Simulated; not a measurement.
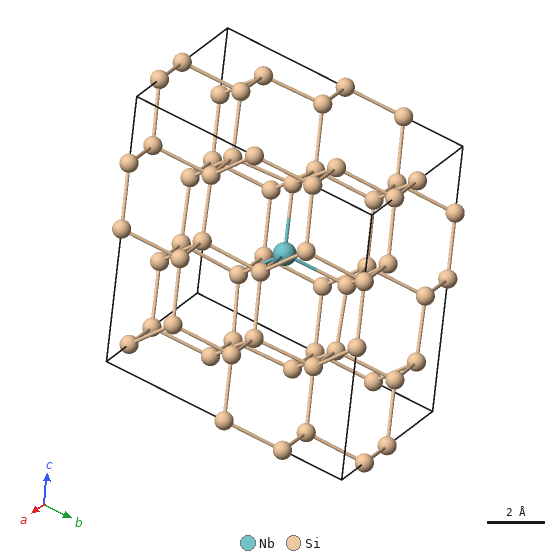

View slightly off an axis, drawn as a ball-and-stick model. Atoms at the boundary of the supercell (the box) are drawn once for each face, edge or corner they touch. The host is Si, in a cell of 32 sites, and the cell is neutral.

Name the defect and give its surroundings.

Niobium on a silicon site (a substitutional impurity). It is bonded to four Si in a tetrahedral arrangement at about 2.5 Å.

The calculation used an electronic-structure code, DFT PBEsol, scalar-relativistic, plane waves, PAW, with a basis cut at 420 eV, 2×2×2 k-mesh, Gaussian smearing of 0.02 eV, collinear spins.

Is the defect magnetic?

Yes, a net moment of 1.0 μB per cell in this solution, though bands are partly filled on the k-mesh, so it needn't be a moment of the defect.

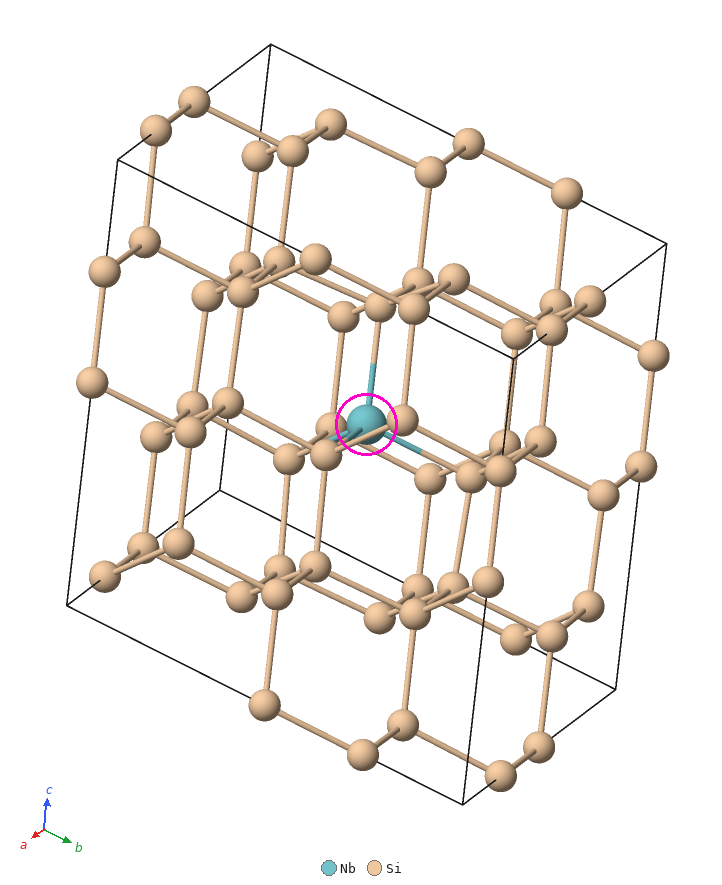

The same cell with a ring at the defect's site.

The atoms were relaxed in the host's cell with the program, DFT PBEsol, scalar-relativistic, plane waves, PAW.

Run time: the PBEsol relaxation behind this (32 atoms in its input) needed 43 s of wall time on 8 threads of Intel Xeon at 2.5 GHz (Skylake/Cascade Lake), with a peak memory of 1.6 GiB. The machine was shared, so the time is rough. The program was a development build.
